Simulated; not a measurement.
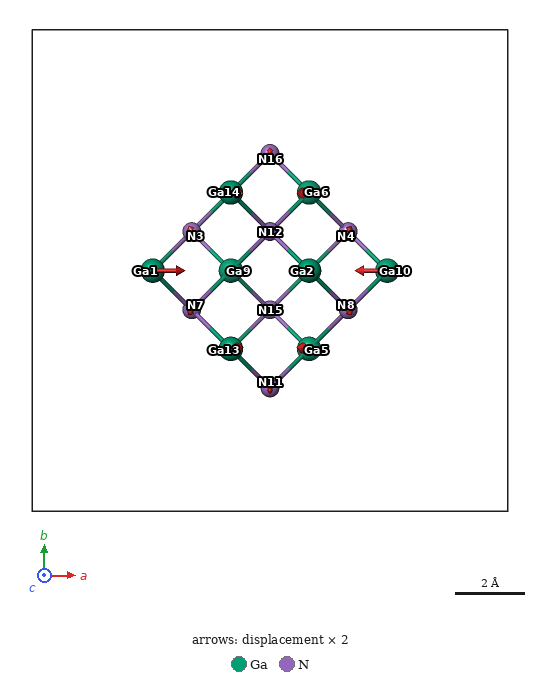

A relaxation of a wire of composition GaN. The starting structure is drawn; red arrows show the displacements (the part carried along by the change of the cell is left out), 2 times their true length.

A ball-and-stick model of the 2 repeat of the cell, with the vacuum cut short (origin shifted), seen along the c axis.

Case: wire along [0 0 1], 16 atoms a period.

All numbers below come from an electronic-structure code, DFT PBE, scalar-relativistic, plane waves, PAW. (plane-wave cutoff 420 eV; k-point mesh 1 × 1 × 7; occupations gaussian; smearing width 0.05 eV; collinear spin; cell relaxed at fixed a, b, alpha, beta, gamma; force threshold 0.02 eV/Å; at most 45 steps)

Which element moves most?

Gallium: up to 0.48 Å, against 0.11 Å for nitrogen.

Describe the change and its energy.

The largest moves relative to the structure's centre, 0.48 Å, are those of Ga1 and Ga10. By element the largest moves are Ga 0.48 Å, N 0.11 Å. Along the periodic axis the drawn cell goes c 9.097 → 9.157 Å (+0.7 %). Some distances before and after: Ga1–N3 1.970 → 1.814 Å, Ga14–N16 1.970 → 1.825 Å, Ga2–N12 1.970 → 2.010 Å, Ga2–N4 1.970 → 1.999 Å. Bond angles that change, for instance: N3–Ga1–N7 109.5° → 140.8°, Ga6–N16–Ga14 109.5° → 93.7°, Ga1–N7–Ga9 109.5° → 98.1°. After 6 accepted moves (7 points after the start) the energy has fallen by 2.245 eV per cell of the calculation. The largest force component goes from 1.9 to 0.0075 eV/Å. At 1 point the geometry stayed and the basis and grid were re-selected for the new cell (energy shift of 3.7 meV per cell of the calculation at most each time). The program noted that the starting moments weren't kept. Cost: 8.9 min on 4 threads of Arm Neoverse V2, with other jobs on the host, peak memory 2.6 GiB.
